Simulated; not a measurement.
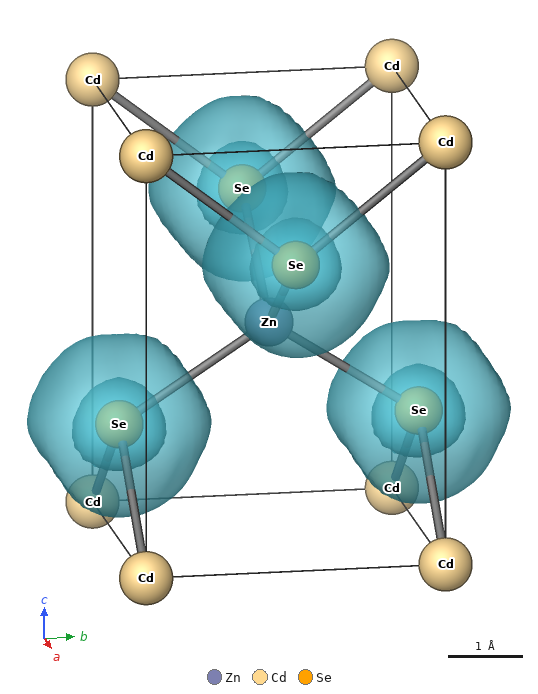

Figure. ZnCdSe$_{2}$. Isosurface of the electron localisation function at 0.7 (cyan), seen slightly off an axis. Only the valence region is drawn (cores and ρ < 0.01 e/Å³ removed). Sticks mark near contacts.

Space group P-4m2; a cell that goes back to a database of computed crystals (as listed there, or changed since), not necessarily the ambient phase; started from the database structure prototype, which need not be the ambient phase; changed on purpose from its base cell (hydrostatic strain -0.7%); computed pressure about 2 GPa in this cell.

These are results of DFT, HSE06, plane waves, PAW, not measurements.

Core electrons are frozen (PAW), and the valence fields are smoothed inside the atomic spheres.

Input file:

```
crystal:
  lattice:
    - [4.1199645687, 0.0, 0.0]
    - [0.0, 4.1199645687, 0.0]
    - [0.0, 0.0, 5.9140284172]
  atoms:
    - { symbol: Zn, position: [0.5, 0.5, 0.5] }
    - { symbol: Cd, position: [0.0, 0.0, 0.0] }
    - { symbol: Se, position: [0.0, 0.5, 0.7259260759] }
    - { symbol: Se, position: [0.5, 0.0, 0.2740739241] }
kpoints:
  mp_grid: { grid: [4, 4, 4] }
  band_path:
    path:
      - [0.0, 0.0, 0.0]
      - [0.0, 0.5, 0.0]
      - [0.5, 0.5, 0.0]
      - [0.0, 0.0, 0.5]
      - [0.0, 0.5, 0.5]
      - [0.5, 0.5, 0.5]
    npoints: 1
hamiltonian:
  xc: hse06
scf:
  occupations: { method: fixed }
  n_extra_bands: 5
output:
  forces: true
  stress: true
  eigenvalues: true
  write_density: true
  write_potential: true
  elf: true
  volumetric_format: npy
```

Command:

```sh
dft run input.yaml --threads 4 --pin off --max-ram 4608MiB --backend cpu --events-out ev --progress --plain --runs-dir out
```

Below, planes, directions and counts refer to the conventional cell (a = 4.12 Å, b = 4.12 Å, c = 5.91 Å, α = 90.00°, β = 90.00°, γ = 90.00°).

Question: Where are the electrons localised?

Answer: At this value the surface marks out two regions wrapped around Se (the valence shell of each), counted in one cell of 4 atoms. Regions shared between cells count once.

Values along some short contacts:
Zn–Se (2.46 Å): the ELF is about 0.60 at the midpoint. Cd–Se (2.62 Å): the ELF is about 0.40 at the midpoint.

Question: Does the calculation give a band gap?

Answer: It is gapped, with a Kohn–Sham gap of 1.9 eV at the computed k-points, an upper bound to the gap of this method.

Timing: the HSE06 single point behind this (4 atoms in its input) took 3.6 min of wall time on 4 threads of Intel Xeon at 2.5 GHz (Skylake/Cascade Lake), with a peak memory of 2.3 GiB. The host was shared, so the time is rough. The program was a development build.
